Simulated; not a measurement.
Single-point calculation, with input and output: CoTe

CoTe (4 atoms in the cell), computed with DFT, LDA, all-electron PAW with datasets made for the crystal, scalar-relativistic, spin-polarised.

The structure derives from an entry of the Crystallography Open Database. It belongs to a series of runs on one base structure; here: total moment held at 2.4 μB, datasets made for the crystal. Figures and captions count atoms from 1; the log counts them from 0 in places.

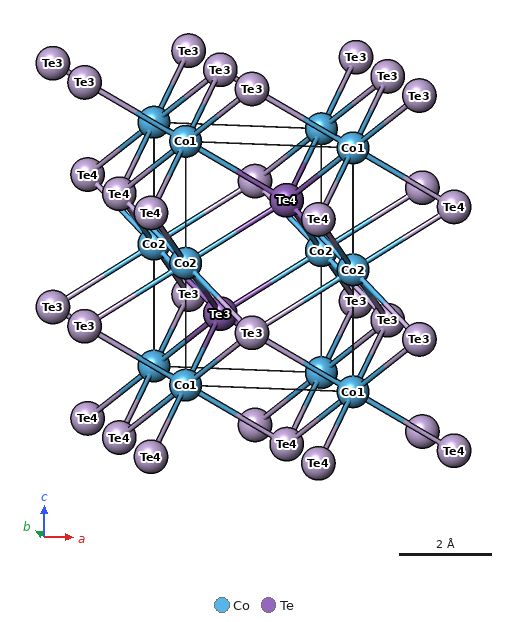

The input geometry (ball-and-stick view of the cell of the calculation, seen slightly off an axis; neighbours outside the cell are drawn fainter; atoms are numbered from 1 in the order of the input). An atom can appear more than once, as a periodic image.

Key numbers

```json
{"quantity": "outcome", "value": "converged"}
{"quantity": "space group (tolerance 0.01 Å)", "value": "P6₃/mmc (194)"}
{"quantity": "electrons in bands (core shells apart)", "value": "66"}
{"quantity": "free energy", "value": "−445172.3236 eV"}
{"quantity": "Fermi energy", "value": "17.519 eV"}
{"quantity": "net moment of the cell", "value": "2.40 μB"}
{"quantity": "integrated absolute moment", "value": "2.42 μB"}
{"quantity": "pressure", "value": "−4.53 GPa"}
{"quantity": "largest force (length of the vector)", "value": "under 0.001 eV/Å"}
{"quantity": "hardware", "value": "2 threads of Arm Neoverse V1, 24 GiB of memory available, shared host"}
{"quantity": "wall time", "value": "23 s (CPU time 45 s)"}
{"quantity": "peak memory", "value": "1 GiB"}
```

The input
```yaml
crystal:
  lattice:
    - [3.886, 0.0, 0.0]
    - [-1.943, 3.3653747191, 0.0]
    - [0.0, 0.0, 5.36]
  atoms:
    - { symbol: Co, position: [0.0, 0.0, 0.0], spin: 1.2 }
    - { symbol: Co, position: [0.0, 0.0, 0.5], spin: 1.2 }
    - { symbol: Te, position: [0.3333333333, 0.6666666667, 0.25] }
    - { symbol: Te, position: [0.6666666667, 0.3333333333, 0.75] }
magnetization:
  spin_polarized: true
  initial_magnetization: 2.4
  spin_locking: { lock_magnetization: hard }
kpoints:
  mp_grid: { grid: [9, 9, 6] }
scf:
  occupations: { method: fermi_dirac, width: 0.08 }
  lower_state_search: "off"
hamiltonian:
  xc: lda
  pseudopotentials: { kind: all_electron, datasets: crystal }
output:
  forces: true
  stress: true
  eigenvalues: false
```

Launched with:
```bash
dft run input.yaml --threads 2 --pin off --max-ram 6144MiB --backend cpu --events-out ev --progress --plain --runs-dir out
```

The program's output
```
settings of this run that can trade accuracy for cost: output.eigenvalues: false. Do not mix this run's numbers with those of runs without the same settings; the input reference describes each key
hamiltonian.pseudopotentials.datasets: crystal makes datasets for this crystal and solves the spheres of its atoms anew in each pass: cutoff 280.0 eV, the density's 1120.0 eV; recipe 1f1a942b5ac7.33, for an error of 0.50 meV an atom under PBE, 2.0 meV for the cell; an energy difference from a run of another recipe may be off by several times the error for the cell, under r2SCAN by more, where some 0.1 meV an atom stays at smaller errors; Co in spheres of 1.286 Å, 17 of its electrons in bands; Te in spheres of 1.323 Å, 16 of its electrons in bands
Engine: dft, aarch64-unknown-linux-gnu
Pseudopotentials: kind: all_electron
Pseudopotential: Co, paw, valence charge 17, recommended cutoff 280 eV (normal), crystal/all_electron/lda/scalar/gaussian/Co, Koelling and Harmon's equation, gaussian nucleus
Pseudopotential: Te, paw, valence charge 16, recommended cutoff 280 eV (normal), crystal/all_electron/lda/scalar/gaussian/Te, Koelling and Harmon's equation, gaussian nucleus
Functional definition: SPW92
  exchange = slater_x
  correlation = pw_c
Crystal: 4 atoms, lattice volume = 70.097 Å³
Basis set: ecut = 280 eV, 735 PW (Γ)
Bands: 42, of which v1, the nominal top of the filled ones, is band 33 counted from 1 (32 counted from 0)
Symmetry: 24 space group operations
Space group: P63/mmc (ITA 194), of the structure as read, at distance tolerance 4.1e-5 Å
Magnetic group: BNS 194.263 (UNI 1493), of the structure as read, at distance tolerance 4.1e-5 Å
k-points: 48 of 486
Non-local potential: Co, projectors of the file, l = 0: 3, l = 1: 2, l = 2: 2
Non-local potential: Te, projectors of the file, l = 0: 1, l = 1: 1, l = 2: 2
PAW form: soft (Blöchl's): semilocal exchange-correlation on the pseudo side does not see the compensation charge
PAW one-centre angular grid: Co, 590 points (default); XC on its mesh's 1909 points in the sphere
PAW one-centre angular grid: Te, 590 points (default); XC on its mesh's 1843 points in the sphere
Initial density: superposition of atomic densities (chi_scale 0.1, normalization cell)
Starting moments: Σ|m| = 2.4 μB on 2 of 4 sites
Initial wavefunctions: pseudopotential atomic-orbital guess
Functional: x = slater, c = lda
iter 1 solved again at ethr=1.08e-2 eV; its pass at ethr=1.00e-1 eV (dr2=7.15e0 eV) is discarded
SCF iter   1: F=—  HF=-445173.761235 eV  |F-HF|=—  |Δ(HF+E_count)|=         —  Δρ=5.67e-2 (↑5.43e-2 ↓5.67e-2)  dr2=7.52e0  dr2_m=1.11e-2  M=2.400 μB ∫|m|=2.419 μB  β_m=0.30  ethr=1.08e-2  ⟨swp⟩=2.9  Hψ=20198  notcnv=0
preconditioner: auto → Kerker (q_TF=auto, 2.701 Å⁻¹)  [metal: Δε(μ)=0.003 eV  Ē_g=8.227 eV  σ=0.080 eV  W_gap=0.01  n_scr=22 (ndim 8)  ℏωp=24.3 eV  f_vac=0.000  D(μ)=5.03/eV (n_scr^D=54)]
spin=Collinear: Kerker preconditioning applied to the charge; magnetization (m = ρ↑ − ρ↓) channel mixes plain (no charge-response kernel on spin).
SCF iter   2: F=—  HF=-445173.007790 eV  |F-HF|=—  |Δ(HF+E_count)|=   7.53e-1  Δρ=1.89e-2 (↑1.04e-2 ↓1.89e-2)  dr2=9.99e-1  dr2_m=1.83e-2  M=2.400 μB ∫|m|=2.410 μB  β_m=0.28  ethr=1.08e-2  ⟨swp⟩=3.0  Hψ=9181  notcnv=0
SCF iter   3: F=—  HF=-445172.565929 eV  |F-HF|=—  |Δ(HF+E_count)|=   4.42e-1  Δρ=1.93e-2 (↑1.83e-2 ↓1.93e-2)  dr2=7.44e-1  dr2_m=3.89e-3  M=2.400 μB ∫|m|=2.413 μB  β_m=0.41  ethr=1.51e-3  ⟨swp⟩=3.0  Hψ=9199  notcnv=0
SCF iter   4: F=—  HF=-445172.341766 eV  |F-HF|=—  |Δ(HF+E_count)|=   2.24e-1  Δρ=5.98e-3 (↑5.76e-3 ↓5.98e-3)  dr2=8.90e-2  dr2_m=1.26e-3  M=2.400 μB ∫|m|=2.415 μB  β_m=0.64  ethr=1.13e-3  ⟨swp⟩=2.2  Hψ=8062  notcnv=0  defer=3
SCF iter   5: F=—  HF=-445172.324402 eV  |F-HF|=—  |Δ(HF+E_count)|=   1.74e-2  Δρ=2.28e-3 (↑1.74e-3 ↓2.28e-3)  dr2=2.20e-2  dr2_m=1.38e-4  M=2.400 μB ∫|m|=2.415 μB  β_m=0.82  ethr=1.35e-4  ⟨swp⟩=2.9  Hψ=9422  notcnv=0  defer=2
SCF iter   6: F=—  HF=-445172.322843 eV  |F-HF|=—  |Δ(HF+E_count)|=   1.56e-3  Δρ=1.94e-3 (↑1.04e-3 ↓1.94e-3)  dr2=4.84e-3  dr2_m=1.59e-4  M=2.400 μB ∫|m|=2.416 μB  β_m=0.82  ethr=3.33e-5  ⟨swp⟩=3.1  Hψ=8415  notcnv=0  defer=2
SCF iter   7: F=—  HF=-445172.323920 eV  |F-HF|=—  |Δ(HF+E_count)|=   1.08e-3  Δρ=1.31e-3 (↑8.13e-4 ↓1.31e-3)  dr2=2.91e-3  dr2_m=4.36e-5  M=2.400 μB ∫|m|=2.416 μB  β_m=0.89  ethr=7.34e-6  ⟨swp⟩=2.1  Hψ=7322  notcnv=0  defer=5
iter 8 solved again at ethr=8.88e-8 eV; its pass at ethr=4.40e-6 eV (dr2=5.86e-5 eV) is discarded
SCF iter   8: F=—  HF=-445172.323556 eV  |F-HF|=—  |Δ(HF+E_count)|=   3.64e-4  Δρ=1.76e-4 (↑1.22e-4 ↓1.76e-4)  dr2=5.86e-5  dr2_m=4.22e-6  M=2.400 μB ∫|m|=2.416 μB  β_m=0.89  ethr=8.88e-8  ⟨swp⟩=3.0  Hψ=16377  notcnv=0  defer=4
SCF iter   9: F=—  HF=-445172.323560 eV  |F-HF|=—  |Δ(HF+E_count)|=   3.39e-6  Δρ=1.41e-4 (↑1.41e-4 ↓9.41e-5)  dr2=4.99e-5  dr2_m=4.59e-7  M=2.400 μB ∫|m|=2.416 μB  β_m=0.94  ethr=8.88e-8  ⟨swp⟩=3.1  Hψ=8408  notcnv=0
SCF iter  10: F=—  HF=-445172.323554 eV  |F-HF|=—  |Δ(HF+E_count)|=   5.98e-6  Δρ=9.28e-5 (↑4.94e-5 ↓9.28e-5)  dr2=1.45e-5  dr2_m=3.37e-7  M=2.400 μB ∫|m|=2.416 μB  β_m=0.97  ethr=7.56e-8  ⟨swp⟩=3.0  Hψ=8100  notcnv=0
SCF iter  11: F=—  HF=-445172.323553 eV  |F-HF|=—  |Δ(HF+E_count)|=   1.06e-6  Δρ=2.65e-5 (↑1.49e-5 ↓2.65e-5)  dr2=1.29e-6  dr2_m=2.66e-8  M=2.400 μB ∫|m|=2.416 μB  β_m=0.92  ethr=2.20e-8  ⟨swp⟩=2.1  Hψ=7317  notcnv=0  defer=4
SCF iter  12: F=-445172.323552 eV  HF=-445172.323552 eV  |F-HF|=1.66e-8  |Δ(HF+E_count)|=   2.09e-7  Δρ=2.60e-6 (↑2.11e-6 ↓2.60e-6)  dr2=1.90e-8  dr2_m=1.67e-10  M=2.400 μB ∫|m|=2.416 μB  ethr=1.96e-9  ⟨swp⟩=3.0  Hψ=7933  notcnv=0
SCF 1 converged in 12 iterations: F = -445172.323551 eV  dr2 = 1.90e-8
  Residual-converged pass: ⟨swp⟩=3.3  Hψ=9226  notcnv=0  max |occ|·‖R‖ = 6.6e-6 eV (tolerance 6.7e-6 eV)  dr2=1.53e-8  dr2_m=1.99e-10  dr2_onsite=1.71e-8  max |Δocc| = 1.5e-9
  greatest PAW one-centre occupation: 1.012 electrons in one spin orbital (limit 2), on the Co atom at site 0 (counted from 0), in its partial waves of l = 0
```

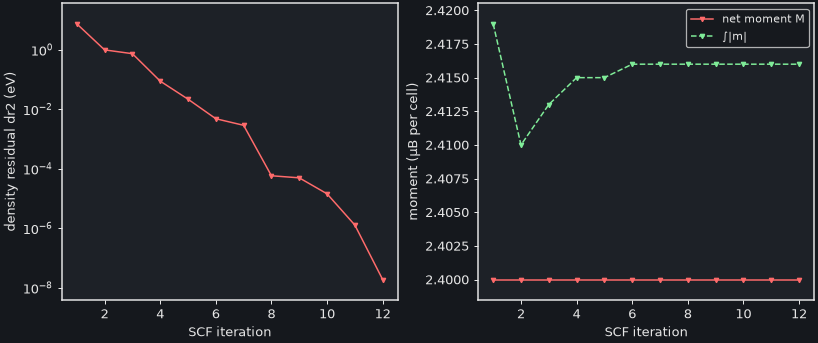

Convergence of the self-consistent field: density residual dr2 and magnetic moment against the SCF iteration. The residual falls at every step. The net moment stays at 2.4 μB per cell.

```
SCF converged after 12 iterations
Stability checked in part: among states of this total moment the steps that led to this state did not find it unstable. No probe was made; neither looks for a lower state of another moment (fixed_total_moment; see scf.lower_state_search)
Magnetization: 2.4000 μB (34.2000 up, 31.8000 down)
Absolute magnetization: 2.4160 μB (∫|ρ↑−ρ↓|)
Spin contamination: 0.0882 ħ² per cell (⟨S²⟩ above its minimum at these occupations)
Per-site moments (μB) at R_I (Å): [(1.0727701309545872, 1.0779806025033054), (1.072770130954588, 1.0779806025033054), (0.0716428955637782, 1.0779806025033054), (0.0716428955637788, 1.0779806025033054)]
Free energy (F): -445172.323551 eV
Harris-Foulkes:  -445172.323551 eV  (|F-HF|=1.66e-8)
Internal energy: -445172.235724 eV  (E = F + TS)
E sigma→0 (E₀):  -445172.279637 eV
Entropy (-TS):   -0.087827 eV (-21.957 meV/atom)
Past the cutoff: the bands carry plane waves up to 1.75 times it, of which those up to 1.5 times it add -0.000573 eV an atom, each by itself; the spheres take 0.000595 eV an atom off the energy for waves past 1.75 times it
By the cutoff:   a pressure is off by up to 0.011 GPa (1.2 times the spheres' own share and the shells' term, over an atom's volume, and 0.004 GPa: a bound that held against runs at twice the plane waves)
Past the cutoffs: a stress includes 0.0030 GPa for waves and charges beyond them, in addition to the slope of what the spheres take
In the spheres:  the bands' charges fall short by 3.8e-6 e at most (sound up to 1e-3)
Fermi energy:    17.519015 (↑ 17.821920, ↓ 17.216111) eV
--- Per-component energies (eV) ---
  E_band       = -785.041405
  E_kinetic    = 464.789448
  E_local      = -6177.058514  (includes V_loc(G=0)·N_el)
  E_nonlocal   = -1435.400919
  E_hartree    = 3129.947426
  E_xc         = -237.406134
  E_vxc        = -303.060383  (∫ρ·V_xc dr)
  E_paw        = -451615.916800  (= ΣΔE_a)
  E_vpaw       = -18769.202630  (= ΣTr[D̂ρ^β])
  E_ewald      = -8476.188872
  E_smearing   = -0.087827  (= −TS)
  E_closure    = 19174.998642  (closes the sum)
  Σ components = -445172.323551   (vs F -445172.323551, Δ=0.00e0)
  The terms above E_closure are by the made datasets' own strengths, without shells solved beside the bands.
--- Forces (eV/Å), atoms counted from 1 ---
  atom   1  Co     0.00000000     0.00000000     0.00000000
  atom   2  Co     0.00000000     0.00000000     0.00000000
  atom   3  Te     0.00000000     0.00000000     0.00000000
  atom   4  Te     0.00000000    -0.00000000     0.00000000
  max |Σ_I F_I| component: 9.25e-18 eV/Å
--- Stress (GPa, compression-positive) ---
       -3.145997       0.000000       0.000000
        0.000000      -3.145997       0.000000
        0.000000       0.000000      -7.284751
  P = ⅓ Tr σ = -4.5256 GPa (-45.256 kbar)
settings of this run that can trade accuracy for cost: output.eigenvalues: false. Do not mix this run's numbers with those of runs without the same settings; the input reference describes each key
```

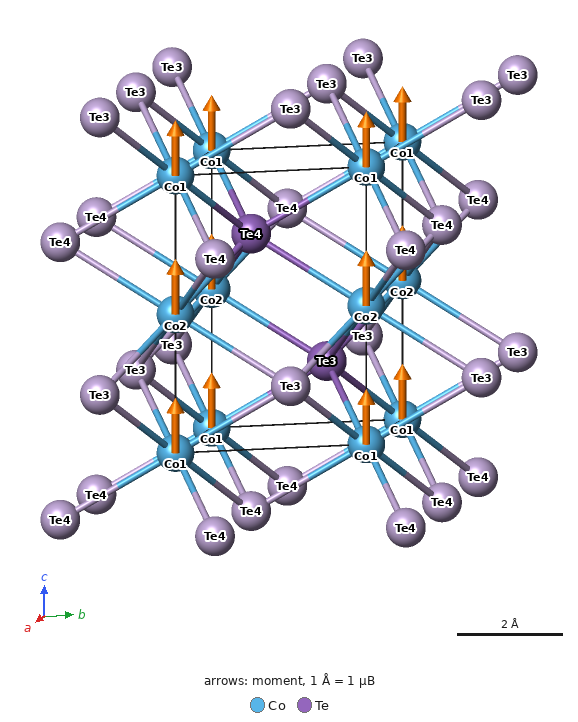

Magnetic moments of the sites as orange arrows (ball-and-stick view of the cell of the calculation, seen slightly off an axis; neighbours outside the cell are drawn fainter; atoms are numbered from 1 in the order of the input); small moments hardly show. The run is collinear, so the axis drawn is arbitrary. Site moments: Co1, Co2 (1.07 μB); Te3, Te4 (0.07 μB). They are counted near the atoms and needn't add up to the moment of the cell.
